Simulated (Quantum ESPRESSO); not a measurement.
## Single-point calculation, with input and output: TiO₂ (part 2 of 2)

Continued. System: TiO₂ (P1, 6 atoms in the cell). Method: Kohn-Sham DFT of a periodic cell, PBE, PseudoDojo 0.4.1 SR PBE standard, no spin polarisation (Quantum ESPRESSO 7.5); cutoff 1142.88 eV, 4×4×7 k-mesh, methfessel-paxton of 0.05 eV. The structure derives from a Materials Project entry.

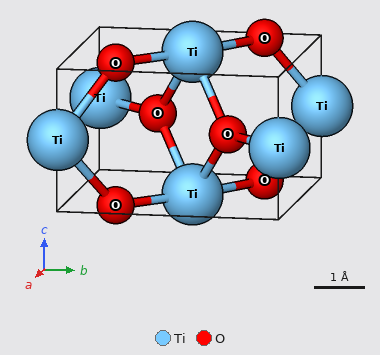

**Figure 1.** The input geometry (ball-and-stick view of the cell of the calculation, seen slightly off an axis).

**Output, continued**
```
   -47.8250 -47.6738 -24.2293 -24.1202 -24.0611 -24.0386 -23.9457 -23.8852
    -7.9894  -7.8017  -7.4246  -7.3358   4.3416   4.5172   4.6708   4.8235
     5.7021   6.0106   6.5585   6.7890   7.3032   7.3985   8.2197   8.3768
    11.4555  11.8270  12.0285  12.1070  12.5117  12.8198  14.2768  14.4629
    15.5696

          k = 0.2500-0.5000 0.6662 (  5482 PWs)   bands (ev):

   -47.8122 -47.6608 -24.3597 -24.2286 -24.0588 -24.0055 -23.9473 -23.8606
    -7.8965  -7.7963  -7.3016  -7.2394   4.1714   4.2880   4.7456   4.8156
     5.5611   5.7244   6.5077   6.5805   7.4806   7.6350   8.3141   8.4393
    11.3919  11.5481  12.3161  12.3781  12.6310  12.7954  14.1392  14.3017
    15.7916

          k =-0.5000-0.5000 0.0000 (  5444 PWs)   bands (ev):

   -47.8478 -47.6970 -24.1457 -24.1422 -23.9775 -23.9374 -23.9080 -23.8282
    -8.3025  -8.2576  -7.3569  -7.1451   3.6291   3.7160   5.3184   5.7553
     6.3065   6.3901   6.8975   7.0491   7.7609   7.8337   7.8771   8.0039
    10.8864  10.9371  11.6459  11.7596  12.7839  13.0872  14.8322  15.0644
    15.1346

          k =-0.5000-0.5000 0.2221 (  5484 PWs)   bands (ev):

   -47.8408 -47.6899 -24.1306 -24.1235 -24.0512 -23.9356 -23.9080 -23.8981
    -8.1806  -8.1160  -7.3892  -7.2166   3.8312   3.9110   4.8500   5.0908
     6.7762   6.9631   7.0520   7.1958   7.2819   7.4307   7.6052   7.8906
    11.0896  11.2638  11.7319  11.9032  12.6516  12.9405  14.8015  15.0945
    15.1949

          k =-0.5000-0.5000 0.4441 (  5508 PWs)   bands (ev):

   -47.8249 -47.6738 -24.2249 -24.0978 -24.0802 -24.0647 -23.9363 -23.8783
    -7.9278  -7.7930  -7.4530  -7.3643   4.2254   4.2479   4.5238   4.5917
     6.1660   6.2160   6.7521   6.9121   7.5001   7.6204   8.0601   8.1256
    11.5250  11.8243  11.9606  12.1265  12.3285  12.6025  14.6176  14.9303
    15.2504

          k =-0.5000-0.5000 0.6662 (  5460 PWs)   bands (ev):

   -47.8122 -47.6608 -24.3550 -24.2156 -24.0716 -24.0122 -23.9486 -23.8604
    -7.7787  -7.5994  -7.4995  -7.3594   4.2373   4.3074   4.5222   4.6176
     5.6941   5.7864   6.3206   6.4060   7.7279   7.8099   8.5241   8.5738
    11.7687  11.9930  12.0437  12.2561  12.4266  12.4504  14.5453  14.9130
    15.2068

          k = 0.2500 0.0000 0.0000 (  5471 PWs)   bands (ev):

   -47.8481 -47.6969 -24.1196 -24.1137 -23.9786 -23.9614 -23.9326 -23.8274
    -8.7762  -7.7341  -7.3456  -7.1965   3.8370   4.1513   4.6777   5.5682
     5.7696   6.1018   6.3520   7.1365   7.7000   8.0749   8.2923   9.0544
    11.0802  11.2619  11.8649  11.9922  12.1596  13.3763  14.2149  14.8539
    15.1506

          k = 0.0000-0.2500 0.2221 (  5488 PWs)   bands (ev):

   -47.8411 -47.6898 -24.1125 -24.1023 -24.0501 -23.9543 -23.9207 -23.9013
    -8.6264  -7.6251  -7.4303  -7.2132   4.0384   4.2780   4.7612   5.1780
     5.5795   6.3629   6.5476   6.8275   7.1966   8.0092   8.2796   8.9319
    11.2495  11.5359  11.7644  11.9815  12.3413  13.2548  14.4294  14.5812
    14.9403

          k = 0.2500 0.0000-0.2221 (  5488 PWs)   bands (ev):

   -47.8410 -47.6898 -24.1118 -24.0976 -24.0543 -23.9550 -23.9213 -23.9013
    -8.6092  -7.6552  -7.3858  -7.2494   4.0551   4.3549   4.7070   5.2673
     5.5630   6.3336   6.5468   6.8357   7.0542   8.0187   8.2608   8.9361
    11.2188  11.5192  11.8569  12.0121  12.3345  13.2608  14.3625  14.6733
    14.9561

          k =-0.2500 0.0000-0.2221 (  5488 PWs)   bands (ev):

   -47.8411 -47.6898 -24.1116 -24.1027 -24.0504 -23.9540 -23.9217 -23.9008
    -8.6211  -7.6555  -7.3877  -7.2320   4.0378   4.3417   4.6845   5.2524
     5.5907   6.3558   6.5626   6.8658   7.0620   8.0535   8.2232   8.9244
    11.1973  11.5025  11.8430  12.0276  12.3158  13.2904  14.3799  14.6065
    14.9326

          k = 0.0000-0.2500 0.4441 (  5491 PWs)   bands (ev):

   -47.8251 -47.6738 -24.2311 -24.1185 -24.0593 -24.0355 -23.9452 -23.8864
    -8.2634  -7.6465  -7.3726  -7.2594   4.3811   4.6515   4.7656   4.9804
     5.5405   5.7568   6.2900   6.8556   7.0392   7.7184   7.9972   8.5366
    11.3634  11.8047  11.9948  12.2027  12.6200  13.0549  14.2113  14.4274
    15.0869

          k = 0.2500 0.0000-0.4441 (  5491 PWs)   bands (ev):

   -47.8251 -47.6738 -24.2300 -24.1197 -24.0509 -24.0419 -23.9477 -23.8862
    -8.2310  -7.6383  -7.4052  -7.2725   4.3439   4.6949   4.7869   5.0947
     5.5386   5.7958   6.0811   6.8117   7.0339   7.8073   7.9843   8.5101
    11.2994  11.9070  12.0253  12.2058  12.6353  13.0240  14.2792  14.3840
    15.1898

          k =-0.2500 0.0000-0.4441 (  5491 PWs)   bands (ev):

   -47.8251 -47.6738 -24.2311 -24.1199 -24.0518 -24.0415 -23.9457 -23.8861
    -8.2580  -7.6257  -7.4041  -7.2548   4.3104   4.6610   4.7676   5.1015
     5.5429   5.8627   6.0858   6.8904   6.9635   7.8492   7.9702   8.5107
    11.2841  11.8500  12.0522  12.1686  12.6392  13.0732  14.2106  14.4285
    15.0712

          k = 0.0000-0.2500 0.6662 (  5514 PWs)   bands (ev):

   -47.8123 -47.6609 -24.3604 -24.2288 -24.0576 -24.0052 -23.9451 -23.8599
    -7.9679  -7.7725  -7.3004  -7.2110   4.3134   4.5428   4.8228   5.0305
     5.4627   5.8306   6.3701   6.7024   7.0910   7.5842   7.8118   7.8954
    11.5270  11.8557  12.2560  12.4376  12.8298  12.9631  14.0114  14.2681
    15.5227

          k = 0.2500 0.0000-0.6662 (  5514 PWs)   bands (ev):

   -47.8123 -47.6609 -24.3603 -24.2289 -24.0559 -24.0054 -23.9471 -23.8597
    -7.9281  -7.7790  -7.3345  -7.2119   4.3291   4.4592   4.7911   4.9939
     5.6043   5.9112   6.3314   6.7547   6.9965   7.5918   7.7949   7.8913
    11.5340  11.9183  12.2478  12.4699  12.7598  12.9668  14.1018  14.2055
    15.6482

          k =-0.2500 0.0000-0.6662 (  5514 PWs)   bands (ev):

   -47.8123 -47.6609 -24.3606 -24.2289 -24.0559 -24.0067 -23.9454 -23.8596
    -7.9587  -7.7614  -7.3099  -7.2215   4.2968   4.4671   4.7986   4.9969
     5.5995   5.8825   6.4103   6.7367   6.9528   7.6584   7.7646   7.9039
    11.5244  11.9054  12.2245  12.4593  12.7823  12.9850  14.0264  14.2658
    15.5098

          k =-0.5000 0.0000 0.0000 (  5502 PWs)   bands (ev):

   -47.8479 -47.6971 -24.1019 -24.0907 -23.9865 -23.9775 -23.9529 -23.8283
    -8.2896  -8.1131  -7.4114  -7.3178   4.4227   4.5223   5.4185   5.5542
     5.8099   5.8907   6.0847   6.1342   7.2427   7.6146   8.3468   8.6507
    11.3058  11.4462  12.1876  12.4663  12.5196  12.8896  14.5718  14.8828
    15.1791

          k =-0.5000 0.0000-0.2221 (  5494 PWs)   bands (ev):

   -47.8408 -47.6899 -24.1003 -24.0849 -24.0525 -23.9718 -23.9336 -23.9018
    -8.1950  -7.9860  -7.4503  -7.3279   4.6205   4.7338   5.0610   5.1827
     5.6045   6.0227   6.3178   6.4741   6.9473   7.1058   8.4832   8.6740
    11.4530  11.5876  12.1254  12.4087  12.6683  12.8549  14.2892  14.5070
    15.3538

          k =-0.5000 0.0000-0.4441 (  5526 PWs)   bands (ev):

   -47.8250 -47.6738 -24.2348 -24.1331 -24.0375 -24.0230 -23.9568 -23.8928
    -8.0410  -7.8113  -7.4384  -7.2706   4.5153   4.7550   4.9598   5.0094
     5.5569   5.6326   6.2200   6.4084   7.2499   7.4199   8.3068   8.4240
    11.4161  11.5637  12.2365  12.4061  12.7890  12.9165  13.9465  14.0615
    15.7448

          k =-0.5000 0.0000-0.6662 (  5506 PWs)   bands (ev):

   -47.8122 -47.6608 -24.3651 -24.2399 -24.0446 -24.0031 -23.9450 -23.8602
    -7.9733  -7.8831  -7.2173  -7.1541   4.0805   4.2380   4.8314   4.9227
     5.7321   5.8929   6.4278   6.7525   7.3962   7.5923   8.0429   8.1089
    11.1350  11.4530  12.2781  12.4760  12.8738  13.0158  13.8574  13.9724
    16.0788

          k =-0.2500 0.2500 0.0000 (  5502 PWs)   bands (ev):

   -47.8480 -47.6970 -24.1394 -24.0918 -23.9862 -23.9780 -23.9127 -23.8278
    -8.6293  -7.8525  -7.4289  -7.1606   3.6299   4.4548   4.9853   5.4592
     5.7813   5.8403   6.7804   7.2716   7.4980   7.9935   8.0428   8.7410
    10.9312  11.3391  11.5878  12.2177  12.4672  13.2744  14.4065  14.6209
    15.3535

          k =-0.2500-0.2500 0.2221 (  5482 PWs)   bands (ev):

   -47.8409 -47.6899 -24.1186 -24.0998 -24.0521 -23.9419 -23.9294 -23.9019
    -8.4834  -7.7078  -7.4962  -7.2286   3.8957   4.7288   4.8351   5.0893
     5.6736   6.2264   6.5608   6.8792   7.2219   7.8918   8.0448   8.6832
    11.1323  11.6027  11.7484  12.2930  12.4644  13.0992  14.3893  14.7372
    14.9397

          k =-0.2500 0.2500-0.2221 (  5482 PWs)   bands (ev):

   -47.8409 -47.6898 -24.1257 -24.0843 -24.0542 -23.9706 -23.9079 -23.9009
    -8.4818  -7.7689  -7.4299  -7.2315   3.8467   4.6632   4.8055   5.1899
     5.6196   6.2527   6.5752   7.0032   7.1911   7.9925   8.0720   8.6054
    11.2127  11.3832  11.7356  12.2326  12.4758  13.1733  14.2771  14.6285
    15.1498

          k = 0.2500-0.2500-0.2221 (  5482 PWs)   bands (ev):

   -47.8409 -47.6899 -24.1258 -24.0853 -24.0533 -23.9707 -23.9078 -23.9009
    -8.4717  -7.7933  -7.4147  -7.2315   3.8390   4.6543   4.8191   5.1717
     5.5893   6.2484   6.6234   7.0351   7.2186   7.9165   8.0613   8.6220
    11.2244  11.3683  11.7298  12.2947  12.5070  13.1378  14.2290  14.7684
    15.1517

          k =-0.2500-0.2500 0.4441 (  5482 PWs)   bands (ev):

   -47.8250 -47.6738 -24.2262 -24.1304 -24.0629 -24.0281 -23.9378 -23.8927
    -8.1566  -7.6717  -7.4348  -7.2840   4.2651   4.5666   4.8085   5.0261
     5.4434   6.1325   6.3621   6.6875   7.0657   7.6476   8.0442   8.5731
    11.2879  11.7860  11.9342  12.4082  12.5714  13.0002  13.9833  14.6805
    15.1739

          k =-0.2500 0.2500-0.4441 (  5482 PWs)   bands (ev):

   -47.8250 -47.6738 -24.2339 -24.0954 -24.0848 -24.0283 -23.9563 -23.8795
    -8.1573  -7.6839  -7.3962  -7.3098   4.2825   4.5745   4.8182   5.0684
     5.3759   6.0629   6.2478   6.7268   7.1812   7.6927   8.1051   8.5190
    11.3031  11.8329  11.9701  12.2962  12.5381  12.9744  13.9196  14.9174
    14.9755

          k = 0.2500-0.2500-0.4441 (  5482 PWs)   bands (ev):

   -47.8250 -47.6738 -24.2338 -24.0957 -24.0852 -24.0281 -23.9560 -23.8794
    -8.1330  -7.7283  -7.3955  -7.2895   4.2790   4.5627   4.8070   5.0303
     5.4023   6.0639   6.2674   6.7400   7.2642   7.5996   8.1014   8.5078
    11.3256  11.8445  11.9734  12.3504  12.5746  12.9198  13.8979  14.9208
    15.1194

          k =-0.2500-0.2500 0.6662 (  5506 PWs)   bands (ev):

   -47.8122 -47.6608 -24.3563 -24.2380 -24.0458 -24.0100 -23.9481 -23.8605
    -7.9435  -7.7558  -7.3638  -7.1782   4.1334   4.5691   4.7547   4.9594
     5.0987   6.1917   6.5148   6.6675   7.1154   7.7814   7.9241   8.1383
    11.3606  11.9629  12.2186  12.2743  12.5686  13.1221  13.8534  14.5559
    15.4888

          k =-0.2500 0.2500-0.6662 (  5506 PWs)   bands (ev):

   -47.8122 -47.6608 -24.3639 -24.2181 -24.0702 -24.0023 -23.9447 -23.8598
    -7.9827  -7.5989  -7.5068  -7.1558   4.2072   4.6163   4.7418   4.9297
     5.0629   6.2591   6.3950   6.5244   7.2217   7.8046   7.9358   8.1071
    11.4634  12.1074  12.1505  12.3340  12.5465  12.9498  13.8034  14.9228
    15.1048

          k = 0.2500-0.2500-0.6662 (  5506 PWs)   bands (ev):

   -47.8122 -47.6608 -24.3638 -24.2182 -24.0702 -24.0024 -23.9445 -23.8597
    -7.9698  -7.6170  -7.5097  -7.1472   4.2006   4.6168   4.7492   4.8917
     5.0823   6.2958   6.3976   6.5049   7.2248   7.8004   7.9315   8.0953
    11.4938  12.1017  12.1579  12.3425  12.5548  12.9362  13.7996  14.9224
    15.1557

          k =-0.5000 0.2500 0.0000 (  5502 PWs)   bands (ev):

   -47.8478 -47.6971 -24.1256 -24.1212 -23.9775 -23.9578 -23.9279 -23.8283
    -8.2977  -8.1903  -7.3812  -7.2283   3.9513   4.0492   5.4289   5.6943
     5.8195   5.9844   6.6356   7.0539   7.5064   7.7728   7.9844   8.1243
    11.1441  11.2333  11.8930  12.1311  12.6565  12.9862  14.7628  15.0522
    15.1583

          k =-0.2500 0.5000 0.2221 (  5490 PWs)   bands (ev):

   -47.8408 -47.6899 -24.1169 -24.1086 -24.0504 -23.9506 -23.9191 -23.9003
    -8.2312  -8.0154  -7.4146  -7.2666   4.1274   4.1987   4.9420   5.1114
     6.0546   6.4243   6.7853   7.0022   7.2337   7.3350   8.0703   8.2390
    11.3102  11.5376  11.8897  12.1006  12.6279  12.8696  14.5220  14.8700
    15.2667

          k =-0.5000 0.2500-0.2221 (  5490 PWs)   bands (ev):

   -47.8408 -47.6899 -24.1162 -24.1041 -24.0540 -23.9525 -23.9179 -23.9013
    -8.1847  -8.0500  -7.4139  -7.2846   4.1488   4.2545   4.9685   5.1217
     6.1365   6.3663   6.8104   6.8622   7.1546   7.3203   8.0872   8.2472
    11.3306  11.5029  11.9102  12.1180  12.6010  12.9007  14.5333  14.8508
    15.2383

          k = 0.5000-0.2500-0.2221 (  5490 PWs)   bands (ev):

   -47.8408 -47.6899 -24.1167 -24.1093 -24.0495 -23.9512 -23.9177 -23.9017
    -8.1946  -8.0602  -7.4065  -7.2673   4.1341   4.2150   4.9241   5.1268
     6.1899   6.3850   6.7942   6.9028   7.1907   7.3396   8.0803   8.2209
    11.2723  11.4606  11.8970  12.1787  12.6540  12.8912  14.5991  14.7991
    15.2635

          k =-0.2500 0.5000 0.4441 (  5490 PWs)   bands (ev):

   -47.8250 -47.6738 -24.2305 -24.1204 -24.0630 -24.0375 -23.9436 -23.8850
    -8.0112  -7.8114  -7.4270  -7.2969   4.3458   4.4930   4.6306   4.7693
     5.7685   6.0110   6.6035   6.8207   7.3123   7.4033   8.1850   8.3678
    11.4432  11.8054  12.0434  12.1258  12.5388  12.8318  14.1968  14.5188
    15.5507

          k =-0.5000 0.2500-0.4441 (  5490 PWs)   bands (ev):

   -47.8250 -47.6738 -24.2294 -24.1213 -24.0538 -24.0447 -23.9461 -23.8849
    -7.9828  -7.7828  -7.4640  -7.3230   4.3513   4.4740   4.7292   4.8143
     5.8118   5.9113   6.5584   6.7230   7.2998   7.4745   8.1949   8.3528
    11.4782  11.6964  12.0852  12.1808  12.5578  12.7839  14.2553  14.4922
    15.5526

          k = 0.5000-0.2500-0.4441 (  5490 PWs)   bands (ev):

   -47.8250 -47.6738 -24.2308 -24.1219 -24.0549 -24.0437 -23.9439 -23.8850
    -7.9994  -7.8095  -7.4396  -7.2984   4.3207   4.4403   4.6816   4.7837
     5.8839   5.9601   6.6065   6.7430   7.2612   7.4940   8.1900   8.3483
    11.4904  11.6075  12.0893  12.1972  12.6380  12.7761  14.2913  14.4297
    15.5714

          k =-0.2500 0.5000 0.6662 (  5482 PWs)   bands (ev):

   -47.8122 -47.6608 -24.3600 -24.2287 -24.0590 -24.0067 -23.9456 -23.8605
    -7.9088  -7.7964  -7.3103  -7.2161   4.1874   4.2667   4.7286   4.7863
     5.6233   5.6850   6.4533   6.6797   7.4688   7.6504   8.2859   8.4473
    11.4140  11.5201  12.3109  12.3963  12.6546  12.7857  14.0877  14.3334
    15.7834

          k =-0.5000 0.2500-0.6662 (  5482 PWs)   bands (ev):

   -47.8122 -47.6608 -24.3600 -24.2287 -24.0572 -24.0069 -23.9477 -23.8603
    -7.8850  -7.7869  -7.3123  -7.2494   4.1429   4.2239   4.7590   4.8524
     5.6339   5.7155   6.4021   6.6381   7.5712   7.6672   8.3016   8.3537
    11.3871  11.6048  12.2669  12.4488  12.5713  12.8028  14.1399  14.3054
    15.8017

          k = 0.5000-0.2500-0.6662 (  5482 PWs)   bands (ev):

   -47.8122 -47.6608 -24.3602 -24.2288 -24.0572 -24.0083 -23.9459 -23.8603
    -7.8936  -7.7949  -7.3042  -7.2384   4.1223   4.2261   4.7172   4.8593
     5.6411   5.7244   6.4629   6.6333   7.5391   7.6825   8.3058   8.3518
    11.4053  11.5887  12.2440  12.4451  12.5984  12.8159  14.1557  14.2680
    15.8012

     the Fermi energy is    10.5049 ev

!    total energy              =    -370.38815809 Ry
     estimated scf accuracy    <          3.4E-10 Ry
     smearing contrib. (-TS)   =       0.00000000 Ry
     internal energy E=F+TS    =    -370.38815809 Ry

     The total energy is F=E-TS. E is the sum of the following terms:
     one-electron contribution =    -121.60772966 Ry
     hartree contribution      =      84.58412724 Ry
     xc contribution           =     -68.28462818 Ry
     ewald contribution        =    -265.07992750 Ry

     convergence has been achieved in  15 iterations

     Forces acting on atoms (cartesian axes, Ry/au):

     atom    1 type  1   force =    -0.01626799    0.01731099    0.00578794
     atom    2 type  1   force =     0.01053243   -0.01380255    0.00052130
     atom    3 type  2   force =     0.02096833   -0.00880306    0.00272462
     atom    4 type  2   force =     0.00722811    0.07840323   -0.01846062
     atom    5 type  2   force =     0.05034084   -0.05287021    0.00514550
     atom    6 type  2   force =    -0.07280172   -0.02023840    0.00428126

     Total force =     0.138015     Total SCF correction =     0.000028

     Computing stress (Cartesian axis) and pressure

          total   stress  (Ry/bohr**3)                   (kbar)     P=       23.39
   0.00023258  -0.00005714  -0.00003841           34.21       -8.40       -5.65
  -0.00005714   0.00005481   0.00003224           -8.40        8.06        4.74
  -0.00003841   0.00003224   0.00018959           -5.65        4.74       27.89

=------------------------------------------------------------------------------=
   JOB DONE.
=------------------------------------------------------------------------------=
```

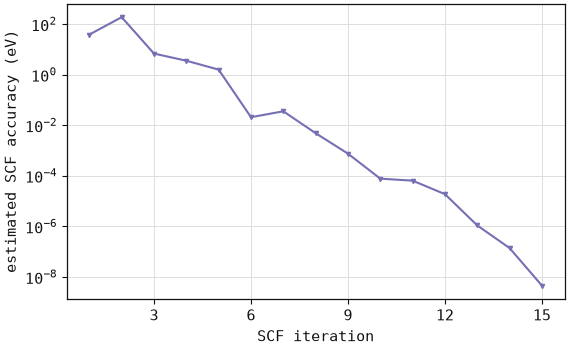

**Figure 2.** Convergence of the self-consistent field: estimated SCF accuracy against the iteration. The field takes 15 iterations in all.

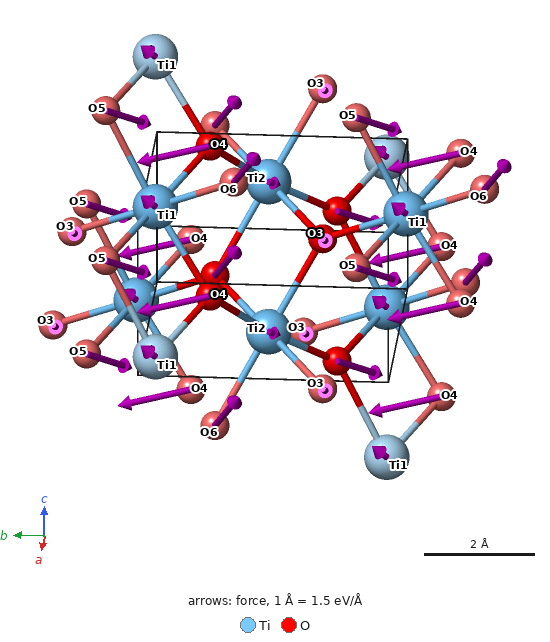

**Figure 3.** Forces on the atoms as pink arrows (ball-and-stick view of the cell of the calculation, seen at an oblique angle; neighbours outside the cell are drawn fainter; atoms are numbered from 1 in the order of the input). The largest act on O4 (2.08 eV/Å); O6 (1.95 eV/Å); O5 (1.88 eV/Å); Ti1 (0.63 eV/Å). The geometry is not a stationary point of this energy.

The run was set up as follows.

**Input file**
```
&CONTROL
  calculation = 'scf'
  prefix = 'pwscf'
  outdir = './tmp'
  pseudo_dir = './pseudo'
  tprnfor = .true.
  tstress = .true.
  disk_io = 'nowf'
/
&SYSTEM
  ibrav = 0
  nat = 6
  ntyp = 2
  ecutwfc = 84
  nbnd = 33
  occupations = 'smearing'
  smearing = 'mp'
  degauss = 0.00367493
/
&ELECTRONS
  conv_thr = 1.2d-09
  electron_maxstep = 120
  mixing_beta = 0.5
/
ATOMIC_SPECIES
Ti    47.8670 Ti.upf
O     15.9990 O.upf
CELL_PARAMETERS angstrom
   4.5998373239    0.0000000000    0.0000000000
   0.0000000000    4.5998373239    0.0000000000
   0.0000000000    0.0000000000    2.9592135600
ATOMIC_POSITIONS crystal
Ti     0.0048800000    0.0059330000    0.5042600000
Ti     0.4997220000    0.5162390000    0.0025260000
O      0.2800320000    0.3172930000    0.4945660000
O      0.1583440000    0.7757130000    0.0144830000
O      0.7721820000    0.2219970000   -0.0099360000
O      0.7032300000    0.7148930000    0.4941310000
K_POINTS automatic
4 4 7 0 0 0
```

Run as:
```bash
OMP_NUM_THREADS=1 pw.x -in pw.in > pw.out
```

**Key numbers**

```csv
quantity,value
outcome,converged
space group (tolerance 0.01 Å),P1 (1)
electrons treated,48
free energy,−5039.3876 eV
Fermi energy,10.505 eV
gap on the k-point mesh,1.56 eV
pressure,2.34 GPa
largest force (length of the vector),2.079 eV/Å
hardware,"1 thread of Arm Neoverse V1, 24 GiB of memory available, shared host"
wall time,4.4 min
peak memory,0.23 GiB
```
